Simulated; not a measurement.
System: TlI.

Input file:

```
crystal:
  lattice:
    - [2.291, -6.46, 0.0]
    - [2.291, 6.46, 0.0]
    - [0.0, 0.0, 5.251]
  atoms:
    - { symbol: Tl, position: [0.608, 0.392, 0.25] }
    - { symbol: Tl, position: [0.392, 0.608, 0.75] }
    - { symbol: I, position: [0.8667, 0.1333, 0.25] }
    - { symbol: I, position: [0.1333, 0.8667, 0.75] }
basis:
  ecutwfc: 420
kpoints:
  mp_grid: { grid: [6, 6, 6] }
hamiltonian:
  xc: pbe
  dispersion: d3bj
scf:
  occupations: { method: gaussian, width: 0.02 }
output:
  forces: true
  stress: true
  eigenvalues: true
  write_density: true
  write_potential: true
  elf: true
  volumetric_format: npy
relax:
  adjacent_minimum: "off"
  f_tol: 0.005
  max_steps: 80
  cell: { stress_tol: 0.05 }
```

Command:

```sh
dft run input.yaml --threads 4 --pin off --max-ram 9216MiB --backend cpu --events-out ev --progress --plain --runs-dir out
```

Below, planes, directions and counts refer to the conventional cell (a = 4.58 Å, b = 12.90 Å, c = 5.24 Å, α = 90.00°, β = 90.00°, γ = 90.00°).

The fields are those of the relaxed geometry.

Space group Cmcm.

These are results of DFT PBE+D3(BJ), scalar-relativistic, plane waves, PAW, not measurements.

**What can the converged valence pseudo-density and electron localisation function tell about the bonding?**

Tl–I (3.32 Å): the density is about 0.15 e/Å³ at the midpoint; the ELF peaks at about 0.75 in the valence shell of I, 1.2 Å from its nucleus, and drops to about 0.15 between the two atoms.
Tl–I (3.50 Å): the density is about 0.12 e/Å³ at the midpoint; the ELF peaks at about 0.75 in the valence shell of I, 1.3 Å from its nucleus, and drops to about 0.15 between the two atoms.

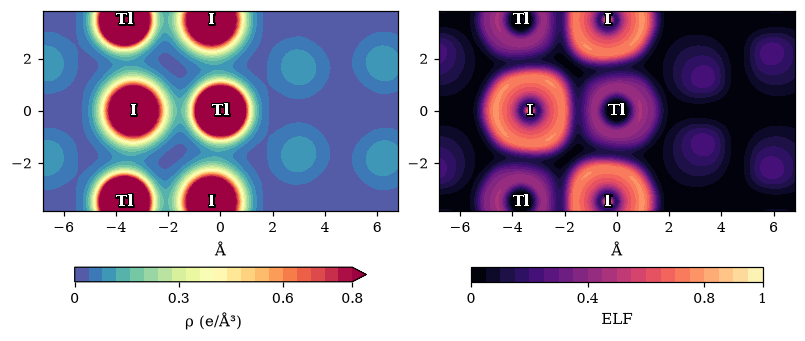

Computed valence pseudo-density and electron localisation function on the (101) plane of the conventional cell, in this order. 
